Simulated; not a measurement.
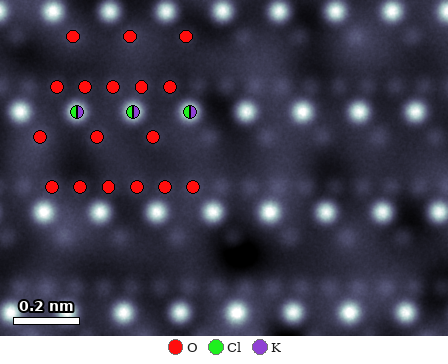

HAADF-like image of KClO₃ (R3m, No. 160) along [201]. Simulation: incoherent imaging, intensity Z^1.7 per atom, probe width 0.50 Å, thin sample. The display is stretched by a gamma of 0.8; percentages refer to the linear signal. Shot noise and the speckle of an amorphous layer were added. Structure used: a calculation's input based on an entry of the Crystallography Open Database (the cell may be rescaled by a few per cent).

Coloured dots in one corner mark the columns of the model.

### Interpret the image.

The columns repeat on an oblique net of 1.76 × 3.22 Å with an angle of 103° (plane group p1). The brightest columns hold 1 K + 1 Cl per repeat. The O columns make no clear peak of their own: they are too faint or too near a brighter column. The shortest distance between visible columns is 1.76 Å in projection (between K + Cl columns). Along the beam the structure repeats every 14.12 Å (by the cell; the image doesn't show it).
